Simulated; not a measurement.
InP

The calculation's input:

```
crystal:
  lattice:
    - [0.0, 2.95197639, 2.95197639]
    - [2.95197639, 0.0, 2.95197639]
    - [2.95197639, 2.95197639, 0.0]
  atoms:
    - { symbol: In, position: [0.0, 0.0, 0.0] }
    - { symbol: P, position: [0.75, 0.75, 0.75] }
basis:
  ecutwfc: 420
kpoints:
  mp_grid: { grid: [10, 10, 10] }
hamiltonian:
  xc: lda
scf:
  occupations: { method: gaussian, width: 0.02 }
output:
  forces: true
  stress: true
  eigenvalues: true
  write_density: true
  write_potential: true
  elf: true
  volumetric_format: npy
relax:
  adjacent_minimum: "off"
  f_tol: 0.005
  max_steps: 80
  cell: { stress_tol: 0.05 }
```

Run with:

```sh
dft run input.yaml --threads 4 --pin off --max-ram 8192MiB --backend cpu --events-out ev --progress --plain --runs-dir out
```

Below, planes, directions and counts refer to the conventional cell (a = 5.83 Å, b = 5.83 Å, c = 5.83 Å, α = 90.00°, β = 90.00°, γ = 90.00°).

The fields are those of the relaxed geometry.

Space group F-43m; a cell that goes back to a database of computed crystals (as listed there, or changed since), not necessarily the ambient phase.

These are results of DFT LDA, scalar-relativistic, plane waves, PAW, not measurements.

> What can the converged valence pseudo-density and electron localisation function tell about the bonding?

In–P (2.52 Å): the density is about 0.46 e/Å³ at the midpoint; the ELF peaks at about 0.90 in the valence shell of P, 0.9 Å from its nucleus, and is about 0.55 at the midpoint.

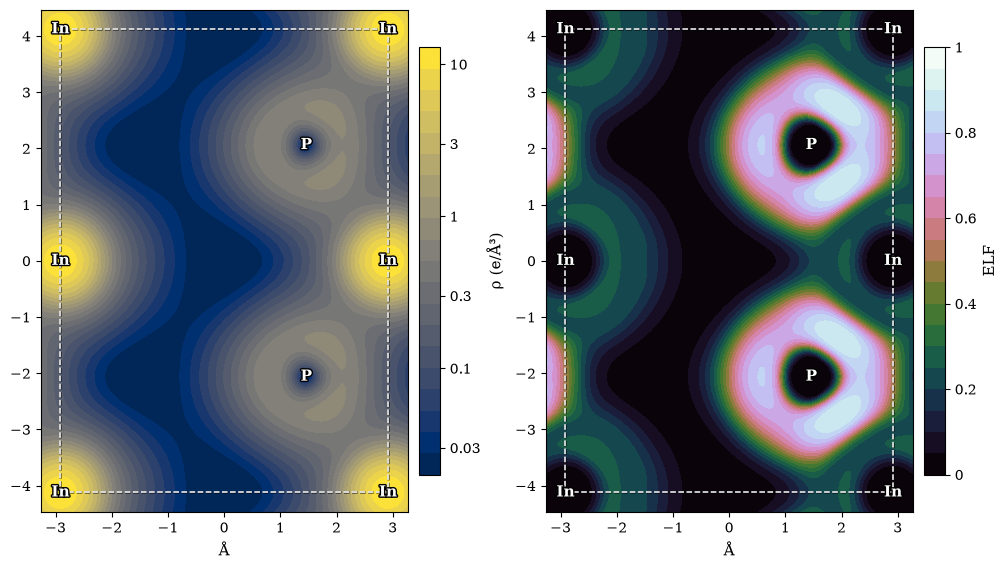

Computed valence pseudo-density and electron localisation function on the (101) plane of the conventional cell, in this order. 

Cost: the LDA cell relaxation behind this (2 atoms in its input) took 3.4 s on 4 threads of Arm Neoverse V2, with a peak memory of 0.37 GiB. The host was shared, and the program was a development build.
